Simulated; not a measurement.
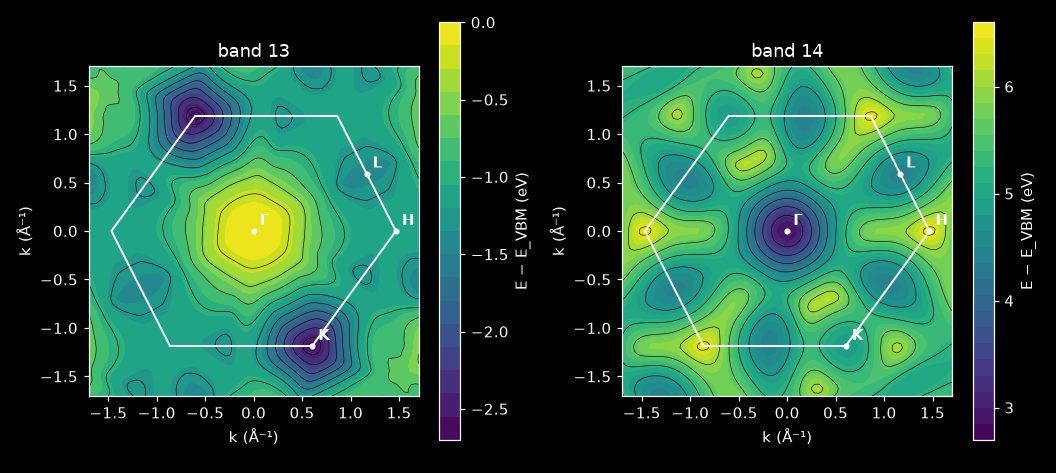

Two bands of AlGaN2 in space group P3m1 over the plane through Γ, H and L: the highest mostly filled and the lowest mostly empty one.

These are results of DFT PBEsol, scalar-relativistic, plane waves, PAW; levels and slopes on a dense k mesh at the converged density, not measurements. No spin polarisation. k mesh for the levels: 24×24×14. The geometry was not relaxed. The cell comes from a database of computed structures, not from a measurement.

**Give both levels and their distance at the named points.**

```
point  lower band (eV)  upper band (eV)  distance (eV)
    Γ             0.00             2.82           2.82
    K            −2.64             4.85           7.49
    H            −1.11             6.49           7.60
    L            −1.44             4.43           5.87
```

**Where are the band edges of the whole zone?**

The valence band has one maximum at Γ, two bands meeting there, with masses of 0.25 and 2.19 mₑ along x, 0.25 and 2.19 mₑ along y and 3.37 mₑ along z; the conduction band has one minimum at Γ, mass 0.23 mₑ in all directions. The gap is direct, 2.82 eV at this level of theory (semilocal functionals give gaps that are too small, and can reorder valleys that lie close).

Spin-orbit coupling, left out here, can split bands that meet at an edge and change their masses.

Cost: the run behind this (4 atoms in its input) took 1.9 min of wall time on one thread of Arm Neoverse N1, with a peak memory of 0.55 GiB. Command: `dft run input.yaml --threads 1 --pin off --max-ram 3072MiB --backend cpu --events-out ev --progress --plain --runs-dir out`. The host was shared, and the program was a development build.
